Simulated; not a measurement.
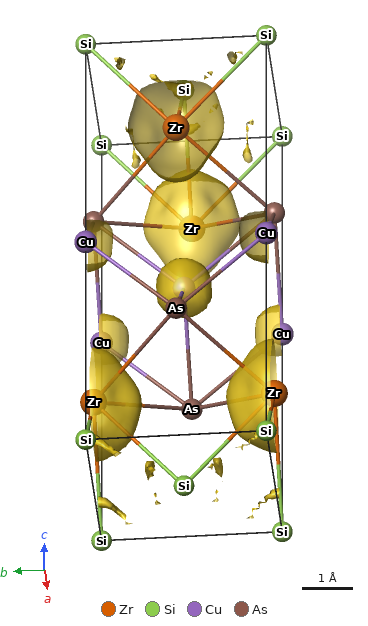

The picture shows: ZrCuSiAs. Density of the Kohn–Sham states from −0.25 to +0.25 eV about the Fermi level (the states at the Fermi level), scaled to one electron a cell: yellow surface at 0.015 1/Å³, in the conventional cell seen at an oblique angle.

Space group P4/nmm. The cell comes from a database of computed structures, not from a measurement.

Computed with DFT PBE, scalar-relativistic, plane waves, PAW.

In a PAW calculation such maps are meaningful between the atoms, not at the nuclei.

### Describe these states.

Projected on a minimal set of atomic orbitals (Löwdin), they are Zr 4d (50 %), Si 3p (20 %) and As 4p (20 %).
In space (atomic cells sized by Bader volumes) the density divides as Zr about 35 %, Si about 30 %, As about 20 % and Cu about 15 %.

Run time: 52 s on 2 threads of Arm Neoverse N1, on a shared host, peak memory 0.77 GiB.
